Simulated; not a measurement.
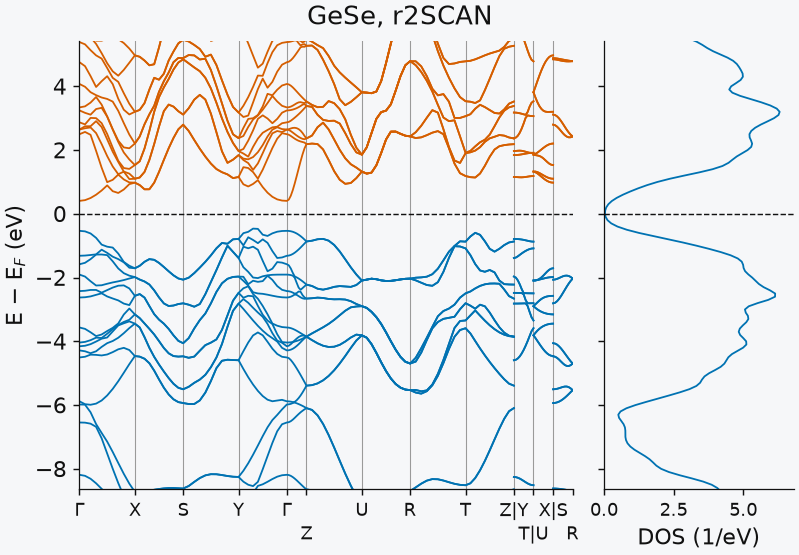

Band structure and density of states. Energies are counted from the Fermi level. The DOS curve is built from the levels of the k mesh with Gaussians 0.55 eV wide, which also blur the band edges; ripples of that width can come from the mesh.

**Which Bravais lattice do the labels of the path belong to?**

A primitive orthorhombic lattice: the path Γ–X–S–Y–Γ–Z–U–R–T–Z|Y–T|U–X|S–R runs through the special points of its Brillouin zone.

Structure: GeSe, space group Pnma, 8 atoms in the cell; a = 10.79 Å, b = 3.82 Å, c = 4.38 Å, α = 90.00°, β = 90.00°, γ = 90.00°.

Computed with an electronic-structure code: r2SCAN, built-in PAW, no spin polarisation, no spin-orbit coupling, 3×7×6 k mesh, 500 eV cutoff, Fermi-Dirac smearing of 0.05 eV.

**Metal, semiconductor or insulator, and what is the gap?**

The bands leave a gap. The gap along this path is 0.87 eV and indirect, from the valence-band top between Y and Γ to the conduction-band bottom at Γ; the smallest direct gap is 0.94 eV, at Γ. At Γ the top valence band lies only 0.07 eV lower.

**What are the direct gaps at X, Z and S?**

The direct gaps are 2.69 eV at X, 3.05 eV at Z and 4.86 eV at S.

**How much do the top valence band and the lowest conduction band disperse along the path?**

The top valence band spans 1.6 eV and the lowest conduction band 2.4 eV.

Spin-orbit coupling is left out, which matters for Se and Ge. The PAW data sets were made with another functional. LDA, GGA and most meta-GGA functionals understate gaps. In reduced coordinates of the cell that was run, X is (0, 0.5, 0), S is (0, 0.5, 0.5), Y is (0, 0, 0.5), Z is (0.5, 0, 0), U is (0.5, 0.5, 0), R is (0.5, 0.5, 0.5) and T is (0.5, 0, 0.5).

Timing: the r2SCAN band structure behind this (8 atoms in its input) took 43 s on 4 threads of Intel Xeon at 2.7 GHz, with a peak memory of 1.6 GiB. Launch command: `dft run input.yaml --threads 4 --pin off --max-ram 11264MiB --backend cpu --events-out ev --progress --plain --runs-dir out`. The host was shared, and the program was a development build.
